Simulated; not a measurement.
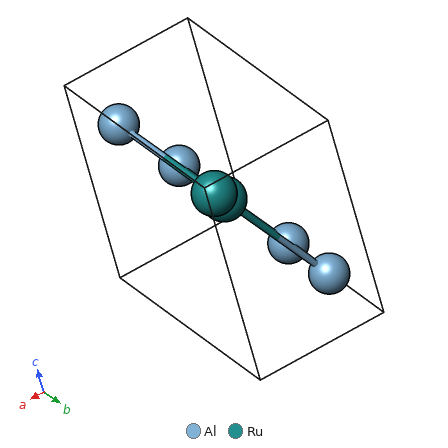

System: Al₂Ru, space group Fddd (No. 70). The picture shows the cell.

The given structure:
```xyz
6
Lattice="0.0000 3.9895 4.3915 2.3534 0.0000 4.3915 2.3534 3.9895 0.0000" Properties=species:S:1:pos:R:3 pbc="T T T"
Al    1.1767    0.6307    2.1957
Al    1.1767    3.3588    2.1957
Al    2.3534    1.3640    4.3915
Al    2.3534    6.6150    4.3915
Ru    3.5300    5.9843    6.5872
Ru    2.3534    3.9895    4.3915
```

Method: deformation of a crystal at fixed volume, lengths along the axis scaled against those across it, fractional coordinates fixed, by plane-wave density functional theory with PAW datasets, free energies less that of the undisturbed cell, pressure positive in compression; scalar-relativistic. Level: r2SCAN, no spin polarisation.

wave cutoff 500 eV; k mesh 10×10×10; occupations Gaussian; smearing width 0.03 eV; k shift (0, 0, 0) (mesh steps); start relaxed; path axial; axis direction (0, 0, 1) (Cartesian unit vector).

What does the calculation give for the energy change and pressure against relative axial ratio? The relative axial ratio takes the values 0.85, 0.92, 1.00, 1.10, 1.20.

The energy change is 221 meV/atom at relative axial ratio 0.85 and 257 meV/atom at 1.20; the lowest computed point is at relative axial ratio 1.00 (0 meV/atom), and no other minimum shows. The pressure goes from 7.435 GPa at relative axial ratio 0.85 to 6.444 GPa at 1.20, not monotonically, with a low of −0.012 GPa at 1.00.

| axial ratio relative to the start | energy change (meV/atom) | pressure (GPa) |
| --- | --- | --- |
| 0.85 | 221 | 7.435 |
| 0.92 | 59 | 2.530 |
| 1.00 | 0 | −0.012 |
| 1.10 | 73 | 1.144 |
| 1.20 | 257 | 6.444 |

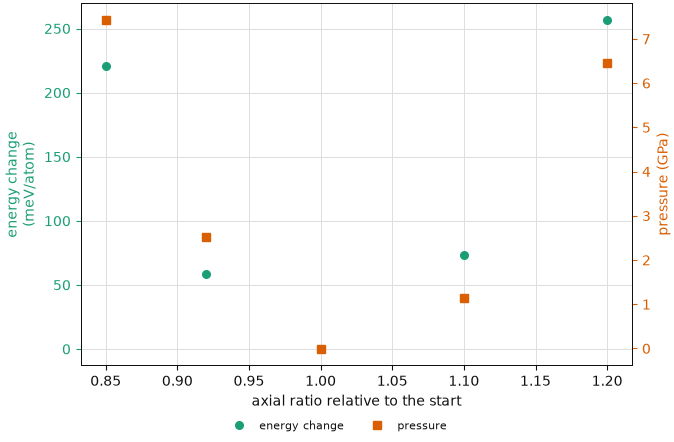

Limits of the calculation: gap closes along the scan on a mesh chosen for the insulator; narrow smearing for a metal; the atomic fractions, and in a volume scan the shape, are frozen while scaling, which makes layered, chain and framework solids too stiff.

Cost: 5 of the runs behind this (r2SCAN single point; inputs of 6 atoms) took 75 s to 1.8 min of wall time each (median 94 s), on one thread of AMD EPYC (Zen 3) or Arm Neoverse N1. Launch command: `dft run input.yaml --threads 1 --pin off --max-ram 2560MiB --backend cpu --events-out ev --progress --plain --runs-dir out`. The hosts were shared, and the program was a development build.
